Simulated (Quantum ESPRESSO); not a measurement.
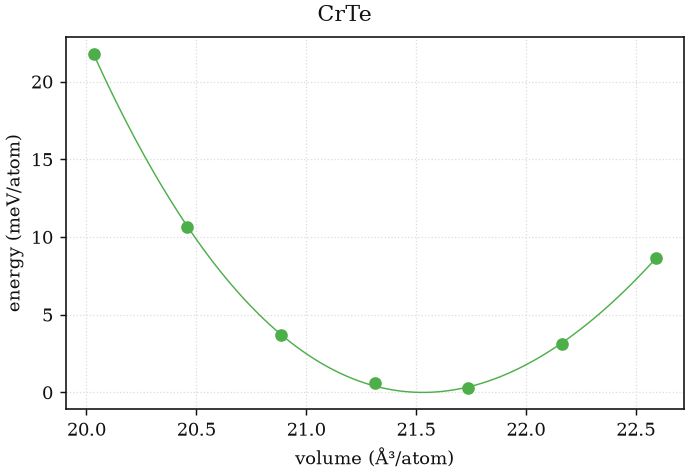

The figure shows the energy against volume for CrTe, space group P6_3/mmc (No. 194).

The given structure:
```
CELL_PARAMETERS angstrom
3.98100 0.00000 0.00000
-1.99050 3.44765 0.00000
0.00000 0.00000 6.21100
ATOMIC_POSITIONS crystal
Te 0.66667 0.33333 0.75000
Te 0.33333 0.66667 0.25000
Cr 0.00000 0.00000 0.50000
Cr 0.00000 0.00000 0.00000
```

How it was computed, with Quantum ESPRESSO 7.5: plane-wave DFT, collinear spins; energies at scaled volumes of the given cell, shape and fractions fixed, counted from the fit's minimum, third-order Birch-Murnaghan fit. Level: PBEsol, collinear spin.

k mesh 4×4×3; occupations Fermi–Dirac; smearing width 0.05 eV; potentials PseudoDojo 0.4.1 SR PBEsol standard; wave cutoff 1279 eV; density cutoff 5116 eV.

From this curve and the settings, what does the calculation give for the pressure and cell moment at the same points?

The pressure falls from 5.07 GPa at volume 20.03 Å³/atom to −2.45 GPa at 22.59 Å³/atom, and changes sign near 21.55 Å³/atom. The cell moment rises from 6.85 μB at volume 20.03 Å³/atom to 7.46 μB at 22.59 Å³/atom.

| volume (Å³/atom) | pressure (GPa) | cell moment (μB) |
| --- | --- | --- |
| 20.03 | 5.07 | 6.85 |
| 20.46 | 3.35 | 6.96 |
| 20.89 | 1.82 | 7.07 |
| 21.31 | 0.56 | 7.18 |
| 21.74 | −0.45 | 7.30 |
| 22.16 | −1.67 | 7.35 |
| 22.59 | −2.45 | 7.46 |

Note: coarse k mesh; shape and atomic fractions are frozen while scaling, which makes layered, chain and framework solids too stiff.

Run time: the PBEsol equation of state behind this (4 atoms in its input) took 15 min of wall time on one thread of Arm Neoverse V1. Launch command: `OMP_NUM_THREADS=1 pw.x -in pw.in > pw.out`. The host was shared with other jobs.
